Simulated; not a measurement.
## Geometry relaxation of SnO (part 2 of 2)

SnO (slab, 8 atoms in the cell); DFT PBE+D3(BJ), scalar-relativistic, plane waves, PAW, PAW set soft_1, no spin polarisation; cutoff 420 eV, 7×7×1 k-mesh, Gaussian smearing of 0.05 eV. The structure derives from a Materials Project entry. The input holds or restrains some coordinates. Forces given for the steps count only the free coordinates.

Geometry of the input (Å; fractional positions):
```
3.8202  0.0000  0.0000
0.0000  3.8202  0.0000
0.0000  0.0000  22.2261
Sn 0.7500  0.2500  0.2025
O  0.2500  0.2500  0.2556
O  0.7500  0.7500  0.2556
Sn 0.2500  0.7500  0.3087
Sn 0.3750  1.0000  0.4973
O  -0.1250  1.0000  0.5504
O  0.3750  1.5000  0.5504
Sn -0.1250  1.5000  0.6036
```

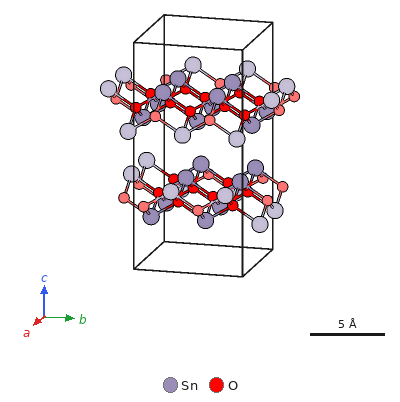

*The geometry at step 2 of the log (ball-and-stick view of the 2 × 2 repeat of the cell, with the vacuum cut short, seen slightly off an axis; neighbours outside the cell are drawn fainter).*

Log, continued:
```
SCF iter   1: F=—  HF=-26368.105607 eV  |F-HF|=—  |Δ(HF+E_count)|=         —  Δρ=2.27e-3  dr2=1.91e-2  ethr=2.40e-4  p=-0.000 e·Å  D=-1.87e-4 V/Å  ΔV_dip=0.00 eV  dr2_dipole=8.33e-5  V_vac-E_F(+/−)=3.91/3.90 eV  ⟨swp⟩=4.9  Hψ=2600  notcnv=0  defer=83
efield: sawtooth ramp at fractional position 0.8830 (handed on by an earlier solve), width 0.0400; the density the first Hamiltonian is built on has a dipole p = -0.000 e·Å; the dipole correction subtracts the counter field D = -1.87e-4 V/Å, which shifts the + side's vacuum level by +0.00 eV against the − side's; the planar-averaged density in the ramp window peaks in size at 3.7e-6 e/Å³
preconditioner: auto → Resta (q_TF=auto, 2.161 Å⁻¹)  ε∞=2.1  [insulator: Δε(μ)=2.407 eV  Ē_g=17.631 eV  σ=0.050 eV  W_gap=1.00  n_scr=50 (ndim 8)  ℏωp=18.4 eV  f_vac=0.493  D(μ)=0.00/eV (n_scr^D=0)  ε∞_Penn≈2.1  vacuum switching on, ρ_ref=2.3e-2 e/Å³]
SCF iter   2: F=—  HF=-26368.100556 eV  |F-HF|=—  |Δ(HF+E_count)|=   5.05e-3  Δρ=1.03e-3  dr2=3.08e-3  ethr=2.39e-5  p=0.003 e·Å  D=1.64e-3 V/Å  ΔV_dip=-0.04 eV  dr2_dipole=3.67e-5  V_vac-E_F(+/−)=3.86/3.90 eV  ⟨swp⟩=2.0  Hψ=1807  notcnv=0  defer=83
SCF iter   3: F=—  HF=-26368.100282 eV  |F-HF|=—  |Δ(HF+E_count)|=   2.73e-4  Δρ=4.62e-4  dr2=7.49e-4  ethr=3.85e-6  p=-0.004 e·Å  D=-2.41e-3 V/Å  ΔV_dip=0.05 eV  dr2_dipole=9.80e-5  V_vac-E_F(+/−)=3.94/3.89 eV  ⟨swp⟩=2.0  Hψ=1592  notcnv=0  defer=83
SCF iter   4: F=—  HF=-26368.100206 eV  |F-HF|=—  |Δ(HF+E_count)|=   7.66e-5  Δρ=1.72e-4  dr2=6.78e-5  ethr=9.36e-7  p=-0.000 e·Å  D=-2.33e-5 V/Å  ΔV_dip=0.00 eV  dr2_dipole=7.64e-7  V_vac-E_F(+/−)=3.89/3.89 eV  ⟨swp⟩=2.0  Hψ=1558  notcnv=0  defer=83
SCF iter   5: F=—  HF=-26368.100209 eV  |F-HF|=—  |Δ(HF+E_count)|=   3.47e-6  Δρ=9.33e-5  dr2=3.75e-5  ethr=8.48e-8  p=0.000 e·Å  D=1.12e-4 V/Å  ΔV_dip=-0.00 eV  dr2_dipole=2.22e-6  V_vac-E_F(+/−)=3.89/3.89 eV  ⟨swp⟩=2.6  Hψ=1642  notcnv=0  defer=83
SCF iter   6: F=—  HF=-26368.100201 eV  |F-HF|=—  |Δ(HF+E_count)|=   7.81e-6  Δρ=1.55e-5  dr2=8.08e-7  ethr=4.69e-8  p=-0.000 e·Å  D=-1.78e-4 V/Å  ΔV_dip=0.00 eV  dr2_dipole=6.25e-9  V_vac-E_F(+/−)=3.90/3.89 eV  ⟨swp⟩=2.0  Hψ=1491  notcnv=0  defer=83
SCF iter   7: F=—  HF=-26368.099993 eV  |F-HF|=—  |Δ(HF+E_count)|=   2.08e-4  Δρ=6.83e-6  dr2=3.51e-7  ethr=1.01e-9  p=-0.000 e·Å  D=-8.66e-5 V/Å  ΔV_dip=0.00 eV  dr2_dipole=6.95e-8  V_vac-E_F(+/−)=3.90/3.89 eV  ⟨swp⟩=2.8  Hψ=2162  notcnv=0  defer=83
iter 8 did not close the SCF: its close was put off until two iterations running show no level that it waits for move by more than its bar (scf_convergence_deferred on its scf_iter line)
SCF iter   8: F=-26368.099993 eV  HF=-26368.099993 eV  |F-HF|=2.26e-9  |Δ(HF+E_count)|=   4.76e-8  Δρ=2.39e-6  dr2=1.87e-8  ethr=3.10e-11  p=-0.000 e·Å  D=-1.44e-4 V/Å  ΔV_dip=0.00 eV  dr2_dipole=4.94e-10  V_vac-E_F(+/−)=3.90/3.89 eV  ⟨swp⟩=17.8  Hψ=10660  notcnv=0
iter 9 did not close the SCF: its close was put off until two iterations running show no level that it waits for move by more than its bar (scf_convergence_deferred on its scf_iter line)
SCF iter   9: F=-26368.099993 eV  HF=-26368.099993 eV  |F-HF|=4.47e-9  |Δ(HF+E_count)|=   5.35e-9  Δρ=1.43e-6  dr2=7.05e-9  ethr=2.34e-11  p=-0.000 e·Å  D=-1.42e-4 V/Å  ΔV_dip=0.00 eV  dr2_dipole=7.25e-13  V_vac-E_F(+/−)=3.90/3.89 eV  ⟨swp⟩=8.1  Hψ=8641  notcnv=0
SCF iter  10: F=-26368.099993 eV  HF=-26368.099993 eV  |F-HF|=1.04e-9  |Δ(HF+E_count)|=  5.82e-11  Δρ=6.55e-7  dr2=1.56e-9  ethr=8.82e-12  p=-0.000 e·Å  D=-1.39e-4 V/Å  ΔV_dip=0.00 eV  dr2_dipole=1.30e-10  V_vac-E_F(+/−)=3.90/3.89 eV  ⟨swp⟩=7.8  Hψ=8247  notcnv=0
SCF 3 converged in 10 iterations: F = -26368.099993 eV  dr2 = 1.56e-9
relax step   3: F+E_penalty+E_count = -26368.09999334 eV  Δ(F+E_penalty+E_count) = -2.419e-4 eV  max|allowed force component| = 8.621e-3 eV/Å  Δτ_max = 0.0474 Å  (10 SCF iters, accepted)
SCF iter   1: F=—  HF=-26368.100228 eV  |F-HF|=—  |Δ(HF+E_count)|=         —  Δρ=3.39e-5  dr2=6.36e-6  ethr=4.70e-8  p=-0.000 e·Å  D=-1.39e-4 V/Å  ΔV_dip=0.00 eV  dr2_dipole=4.94e-7  V_vac-E_F(+/−)=3.90/3.89 eV  ⟨swp⟩=2.1  Hψ=2534  notcnv=0
efield: sawtooth ramp at fractional position 0.8830 (handed on by an earlier solve), width 0.0400; the density the first Hamiltonian is built on has a dipole p = -0.000 e·Å; the dipole correction subtracts the counter field D = -1.39e-4 V/Å, which shifts the + side's vacuum level by +0.00 eV against the − side's; the planar-averaged density in the ramp window peaks in size at 3.7e-6 e/Å³
preconditioner: auto → Resta (q_TF=auto, 2.161 Å⁻¹)  ε∞=2.1  [insulator: Δε(μ)=2.423 eV  Ē_g=17.627 eV  σ=0.050 eV  W_gap=1.00  n_scr=50 (ndim 8)  ℏωp=18.4 eV  f_vac=0.494  D(μ)=0.00/eV (n_scr^D=0)  ε∞_Penn≈2.1  vacuum switching on, ρ_ref=2.3e-2 e/Å³]
SCF iter   2: F=—  HF=-26368.100000 eV  |F-HF|=—  |Δ(HF+E_count)|=   2.28e-4  Δρ=1.85e-5  dr2=9.48e-7  ethr=7.95e-9  p=0.000 e·Å  D=5.00e-5 V/Å  ΔV_dip=-0.00 eV  dr2_dipole=1.02e-7  V_vac-E_F(+/−)=3.89/3.89 eV  ⟨swp⟩=2.0  Hψ=1777  notcnv=0
SCF iter   3: F=—  HF=-26368.100000 eV  |F-HF|=—  |Δ(HF+E_count)|=   1.52e-7  Δρ=8.82e-6  dr2=2.45e-7  ethr=1.19e-9  p=-0.000 e·Å  D=-6.53e-5 V/Å  ΔV_dip=0.00 eV  dr2_dipole=3.68e-8  V_vac-E_F(+/−)=3.89/3.89 eV  ⟨swp⟩=2.0  Hψ=1615  notcnv=0
SCF iter   4: F=—  HF=-26368.100000 eV  |F-HF|=—  |Δ(HF+E_count)|=   1.83e-8  Δρ=3.42e-6  dr2=3.07e-8  ethr=3.06e-10  p=-0.000 e·Å  D=-2.55e-5 V/Å  ΔV_dip=0.00 eV  dr2_dipole=3.47e-11  V_vac-E_F(+/−)=3.89/3.89 eV  ⟨swp⟩=2.0  Hψ=1513  notcnv=0
SCF iter   5: F=—  HF=-26368.100000 eV  |F-HF|=—  |Δ(HF+E_count)|=   4.26e-9  Δρ=2.02e-6  dr2=1.46e-8  ethr=1.74e-11  p=-0.000 e·Å  D=-1.85e-5 V/Å  ΔV_dip=0.00 eV  dr2_dipole=1.22e-9  V_vac-E_F(+/−)=3.89/3.89 eV  ⟨swp⟩=13.9  Hψ=9427  notcnv=0
SCF iter   6: F=-26368.100000 eV  HF=-26368.100000 eV  |F-HF|=1.71e-10  |Δ(HF+E_count)|=   2.33e-9  Δρ=3.45e-7  dr2=3.27e-10  ethr=1.74e-11  p=-0.000 e·Å  D=-2.62e-5 V/Å  ΔV_dip=0.00 eV  dr2_dipole=1.12e-11  V_vac-E_F(+/−)=3.89/3.89 eV  ⟨swp⟩=9.4  Hψ=7938  notcnv=0
SCF 4 converged in 6 iterations: F = -26368.100000 eV  dr2 = 3.27e-10
relax step   4: F+E_penalty+E_count = -26368.09999989 eV  Δ(F+E_penalty+E_count) = -6.545e-6 eV  max|allowed force component| = 7.227e-4 eV/Å  Δτ_max = 0.0010 Å  (6 SCF iters, accepted)
WARN: The output density's exchange-correlation potential varies sharply where the density is thin. Do not read a vacuum level from v_tot or v_xc, or from such a field of the output density. On a cell that repeats whose density bears no net charge and no dipole along the vacuum's axis use v_es (v_loc + v_h of the components); under efield.dipole_correction with no amplitude use v_es + v_field, which holds any external_charges[].barrier, or the levels of the report's work_function block, which leave it out; under a non-zero efield.amplitude the vacuum is tilted and has no level; on a cell that repeats and bears such a dipole with no correction it is tilted too, and efield.dipole_correction with no amplitude gives each side of its ramp a level where efield: is served; in a cell that repeats whose density bears a net charge (total_charge, or a fill off its count) it is curved and has none; of a slab under crystal.periodic whose density bears no net charge use v_es, which has a level on each side, short of where the two are joined; of another it falls or rises all the way out and has none; of a slab beside external_charges read slab_vacuum_level instead, which it has where they leave it neutral. The grid or the basis barely resolves most such structure, and the values can differ between equally converged runs; as a rule a tighter scf.convergence.dr2_threshold does not remove it. Where the density itself ripples (under the LDA too) a higher basis.ecutwfc lessens it. The files hold the spikes' plane waves up to the density's cutoff. Files: v_tot_of_output_density and the like, and their columns of v_z.tsv (output.write_potential); v_xc_of_output_density and the like, and their columns of v_comp_z.tsv (output.write_potential_components). Measured: with its Gaussian average of σ = 0.25 Å subtracted twice, the exchange-correlation potential is over 0.1 eV at 221 of the grid points where the equally averaged density (valence and model cores) is under 1e-3 e/Å³, and 0.344 eV at the most among them, at an averaged density of 1.3e-7 e/Å³. The input density's (outcome.potential() and, of a run that writes arrays, v_tot and v_xc) is over 0.1 eV, so measured, at 212 points of its own thin density, 0.333 eV at the most. See output.write_potential in the manual, Limitations
SCF converged after 6 iterations
Free energy (F): -26368.100000 eV
Harris-Foulkes:  -26368.100000 eV  (|F-HF|=1.71e-10)
Internal energy: -26368.100000 eV  (E = F + TS)
E sigma→0 (E₀):  -26368.100000 eV
Fermi energy:    2.272377 eV
Dipole field:    D = -0.000023 V/Å  (p = -0.000041 e·Å, saw-weighted, corrected)
Work function:   Φ+ = 3.8940 eV   Φ− = 3.8935 eV
Levels:          The Fermi level and band energies are counted from a zero that moves with the ramp; work functions are not
--- Per-component energies (eV) ---
  E_band       = -990.303339
  E_kinetic    = 1342.031182
  E_local      = -40963.924541  (includes V_loc(G=0)·N_el)
  E_nonlocal   = 790.047600
  E_hartree    = 19994.132799
  E_xc         = -788.186486
  E_vxc        = -683.537531  (∫ρ·V_xc dr)
  E_paw        = -18126.171281  (= ΣΔE_a)
  E_vpaw       = -1463.189677  (= ΣTr[D̂ρ^β])
  E_aug_tail   = 0.004189  (compensation charges beyond the density's cutoff)
  E_efield     = 0.000000  (sawtooth field / dipole correction)
  E_vefield    = -0.000081  (∫n·V_field dr)
  E_ewald      = 11385.212523
  E_disp       = -1.245985  (pairwise vdW)
  E_smearing   = -0.000000  (= −TS)
  E_closure    = -0.000000  (closes the sum)
  Σ components = -26368.100000   (vs F -26368.100000, Δ=0.00e0)
--- Forces (eV/Å), atoms counted from 1 ---
  atom   1  Sn    -0.00343053    -0.00577060     0.00059736
  atom   2  O      0.00671395    -0.02866717    -0.00022727
  atom   3  O     -0.01790907     0.01124974    -0.00013886
  atom   4  Sn    -0.01826763    -0.03412245    -0.00022128
  atom   5  Sn     0.01826808     0.03412304     0.00072273
  atom   6  O      0.01790952    -0.01125041    -0.00057487
  atom   7  O     -0.00671460     0.02866777    -0.00048521
  atom   8  Sn     0.00343048     0.00577050     0.00035300
  max |Σ_I F_I| component: 2.56e-5 eV/Å
--- Band table (eV; the first three rows and the last of 25) ---
  k-point 0: bands = ["-19.8145", "-19.8143", "-19.4535", "-19.4532", "-19.4112", "-19.4108", "-19.4106", "-19.4105", "-19.4003", "-19.4000", "-19.3677", "-19.3674", "-19.3654", "-19.3633", "-19.3366", "-19.3343", "-19.3292", "-19.3287", "-19.3286", "-19.3284", "-17.8836", "-17.8828", "-15.3814", "-15.3812", "-6.1920", "-6.0842", "-3.8838", "-3.8829", "-3.8827", "-3.8819", "-3.1667", "-2.7705", "-1.3014", "-1.3008", "-0.8962", "-0.8957", "-0.8955", "-0.8952", "0.4007", "1.0277", "3.6042", "3.9472", "3.9480", "4.9341", "5.9196", "6.2944", "6.3681", "6.3757"]
  k-point 1: bands = ["-19.8051", "-19.8049", "-19.4537", "-19.4534", "-19.4137", "-19.4132", "-19.4101", "-19.4098", "-19.4045", "-19.4042", "-19.3953", "-19.3946", "-19.3651", "-19.3648", "-19.3589", "-19.3568", "-19.3296", "-19.3291", "-19.3216", "-19.3195", "-17.7213", "-17.7205", "-15.4770", "-15.4768", "-6.1356", "-6.0394", "-3.8852", "-3.8736", "-3.7569", "-3.7551", "-3.3610", "-3.0966", "-1.5373", "-1.5114", "-1.0731", "-1.0722", "-0.9403", "-0.7843", "0.4552", "1.0510", "4.0801", "4.3479", "4.3624", "5.2312", "5.5415", "5.7425", "6.1755", "6.4742"]
  k-point 2: bands = ["-19.7790", "-19.7788", "-19.5467", "-19.5463", "-19.4194", "-19.4190", "-19.4137", "-19.4134", "-19.4091", "-19.4089", "-19.4066", "-19.4060", "-19.3579", "-19.3575", "-19.3420", "-19.3400", "-19.3323", "-19.3318", "-19.3178", "-19.3156", "-17.3099", "-17.3092", "-15.7644", "-15.7642", "-5.9508", "-5.8804", "-4.0417", "-3.9384", "-3.7272", "-3.6998", "-3.3925", "-3.3909", "-1.9364", "-1.9223", "-1.5475", "-1.5465", "-0.8611", "-0.4886", "0.5158", "1.0031", "4.2323", "4.6736", "4.6988", "4.9915", "5.2888", "5.7703", "6.1197", "6.5377"]
  k-point 24: bands = ["-19.7363", "-19.7360", "-19.6695", "-19.6690", "-19.4221", "-19.4218", "-19.4206", "-19.4204", "-19.4025", "-19.4021", "-19.4005", "-19.4002", "-19.3432", "-19.3428", "-19.3338", "-19.3334", "-19.3216", "-19.3198", "-19.3144", "-19.3119", "-16.7032", "-16.7026", "-16.2015", "-16.2011", "-5.8152", "-5.7747", "-5.2431", "-5.2011", "-3.5930", "-3.5495", "-2.9054", "-2.8760", "-2.1167", "-2.1126", "-1.5040", "-1.4837", "-0.3665", "0.0608", "0.3252", "0.7471", "3.5290", "4.0782", "4.1215", "4.7050", "6.2918", "6.5503", "6.5672", "6.8972"]
--- Relaxed structure (4 steps of the walk, 4 accepted, 0 SCFs on fresh bases) ---
  F+E_penalty+E_count = -26368.09999989 eV   max|allowed force component| = 7.227e-4 eV/Å
  atoms:
    - { symbol: Sn, position: [0.75, 0.25, 0.20246482939999996] }
    - { symbol: O, position: [0.25, 0.25, 0.2555879989813193] }
    - { symbol: O, position: [0.75, 0.75, 0.25559118330383207] }
    - { symbol: Sn, position: [0.25, 0.75, 0.3086950523652096] }
    - { symbol: Sn, position: [0.375, 1.0, 0.49332374533804474] }
    - { symbol: O, position: [-0.125, 1.0, 0.546429441800435] }
    - { symbol: O, position: [0.375, 1.5, 0.5464326183391071] }
    - { symbol: Sn, position: [-0.125, 1.5, 0.5995528495870894] }
```

Trajectory as extended XYZ (Å, eV, eV/Å), 4 frames, from step=1 to step=4:
```
8
Lattice="3.8202 0.0000 0.0000 0.0000 3.8202 0.0000 0.0000 0.0000 22.2261" Properties=species:S:1:pos:R:3:forces:R:3 step=1 energy=-26368.09922
Sn    2.8651    0.9550    4.5000   -0.0028  -0.0047   0.0000
O     0.9550    0.9550    5.6807    0.0055  -0.0234   0.0012
O     2.8651    2.8651    5.6808   -0.0146   0.0092   0.0011
Sn    0.9550    2.8651    6.8613   -0.0143  -0.0268   0.0145
Sn    1.4326    3.8202   11.0537    0.0143   0.0268  -0.0139
O    -0.4775    3.8202   12.2342    0.0146  -0.0092  -0.0014
O     1.4326    5.7302   12.2343   -0.0055   0.0234  -0.0014
Sn   -0.4775    5.7302   13.4150    0.0028   0.0047  -0.0002
8
Lattice="3.8202 0.0000 0.0000 0.0000 3.8202 0.0000 0.0000 0.0000 22.2261" Properties=species:S:1:pos:R:3:forces:R:3 step=2 energy=-26368.09975
Sn    2.8651    0.9550    4.5000   -0.0031  -0.0052   0.0292
O     0.9550    0.9550    5.6823    0.0061  -0.0259  -0.0004
O     2.8651    2.8651    5.6824   -0.0162   0.0101  -0.0003
Sn    0.9550    2.8651    6.8643   -0.0162  -0.0304  -0.0199
Sn    1.4326    3.8202   11.0107    0.0162   0.0304   0.0105
O    -0.4775    3.8202   12.1922    0.0162  -0.0102  -0.0051
O     1.4326    5.7302   12.1923   -0.0061   0.0260  -0.0050
Sn   -0.4775    5.7302   13.3734    0.0031   0.0052  -0.0091
8
Lattice="3.8202 0.0000 0.0000 0.0000 3.8202 0.0000 0.0000 0.0000 22.2261" Properties=species:S:1:pos:R:3:forces:R:3 step=3 energy=-26368.09999
Sn    2.8651    0.9550    4.5000   -0.0034  -0.0058   0.0100
O     0.9550    0.9550    5.6813    0.0067  -0.0287  -0.0009
O     2.8651    2.8651    5.6813   -0.0179   0.0113  -0.0007
Sn    0.9550    2.8651    6.8621   -0.0183  -0.0342  -0.0086
Sn    1.4326    3.8202   10.9645    0.0183   0.0342   0.0075
O    -0.4775    3.8202   12.1452    0.0179  -0.0113  -0.0033
O     1.4326    5.7302   12.1453   -0.0067   0.0287  -0.0031
Sn   -0.4775    5.7302   13.3260    0.0034   0.0058  -0.0009
8
Lattice="3.8202 0.0000 0.0000 0.0000 3.8202 0.0000 0.0000 0.0000 22.2261" Properties=species:S:1:pos:R:3:forces:R:3 step=4 energy=-26368.10000
Sn    2.8651    0.9550    4.5000   -0.0034  -0.0058   0.0006
O     0.9550    0.9550    5.6807    0.0067  -0.0287  -0.0002
O     2.8651    2.8651    5.6808   -0.0179   0.0112  -0.0001
Sn    0.9550    2.8651    6.8611   -0.0183  -0.0341  -0.0002
Sn    1.4326    3.8202   10.9647    0.0183   0.0341   0.0007
O    -0.4775    3.8202   12.1450    0.0179  -0.0112  -0.0006
O     1.4326    5.7302   12.1451   -0.0067   0.0287  -0.0005
Sn   -0.4775    5.7302   13.3257    0.0034   0.0058   0.0004
```

Results in brief:

- outcome: converged under the restraints of the input
- electrons treated: 80
- free energy: −26368.1000 eV
- work function, top face: 3.89 eV
- work function, bottom face: 3.89 eV
- Fermi energy: 2.272 eV
- gap on the k-point mesh: 2.42 eV
- final volume: 324.36 Å³
- work function (upper face): 3.89 eV
- largest force (length of the vector) at the end, held atoms and coordinates included: 0.039 eV/Å
- hardware: 1 thread of Intel Xeon (Granite Rapids), 32 GiB of memory available, shared host
- wall time: 1.8 min
- peak memory: 0.66 GiB

The program warns: the exchange-correlation potential is rough where the density is thin.
